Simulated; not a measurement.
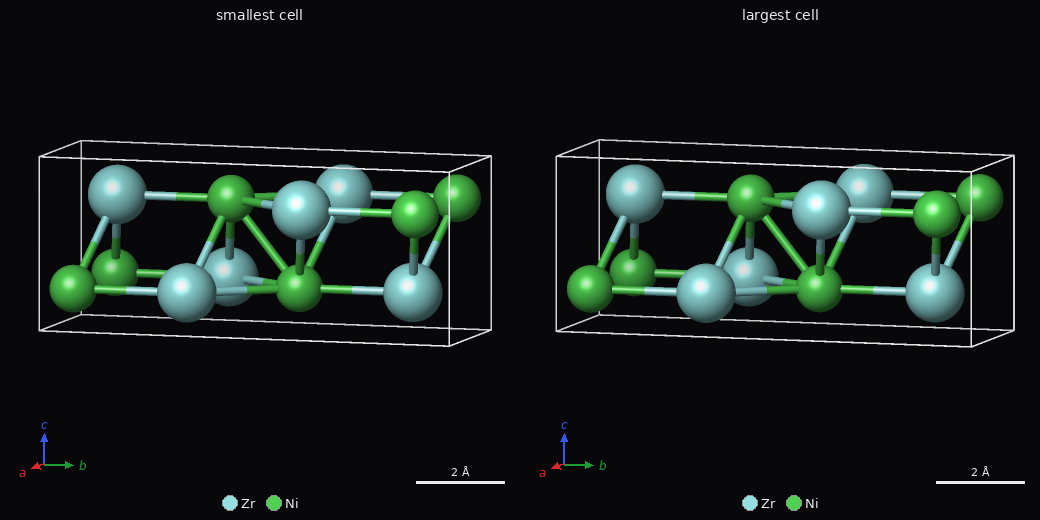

ZrNi, space group Cmcm (No. 63), relaxed (cell and atoms, zero pressure) with four choices of dispersion term on top of PBEsol; the smallest and the largest of the relaxed conventional cells are drawn to one scale (sticks follow a distance rule). The start was a structure as deposited in the Crystallography Open Database.

Alike in all runs: unnamed code; functional PBEsol; potentials built-in PAW; cutoff 420 eV; k mesh 9 × 9 × 7 on the run's cell of 4 atoms; occupations fermi-dirac, width 0.05 eV; collinear spin, ferromagnetic start; no spin-orbit coupling. All runs are metallic.

| level | volume (Å³/atom) | a (Å) | b (Å) | c (Å) |
| --- | --- | --- | --- | --- |
| none | 16.16 | 3.263 | 9.879 | 4.009 |
| D3(BJ) | 15.60 | 3.209 | 9.763 | 3.985 |
| D4 | ? | ? | ? | ? |
| D3(BJ)-ATM | 15.71 | 3.221 | 9.782 | 3.987 |

Fill in the row of D4.

Volume 15.99 Å³/atom; a 3.247 Å; b 9.842 Å; c 4.002 Å. That is between D3(BJ)-ATM and none in volume.

Order the levels by the relaxed volume, smallest first.

D3(BJ) (15.60 Å³/atom), D3(BJ)-ATM (15.71 Å³/atom), D4 (15.99 Å³/atom), none (16.16 Å³/atom). Rows within a few tenths of a per cent can't be told apart.

Caveat: the plane-wave basis is chosen anew once the cell has moved, so the energies of steps on either side of that aren't comparable; pairwise dispersion terms can overbind metals strongly.

Cost: 4 timed runs behind this (inputs of 4 atoms) took 3.4 to 3.8 min of wall time each, on one thread of Intel Xeon at 2.3 GHz. Among them: PBEsol+D3(BJ) cell relaxation, 3.4 min; PBEsol+D4 cell relaxation, 3.5 min; PBEsol cell relaxation, 3.6 min. This isn't a like-for-like benchmark. The hosts were shared, so the times are rough. The program was a development build.
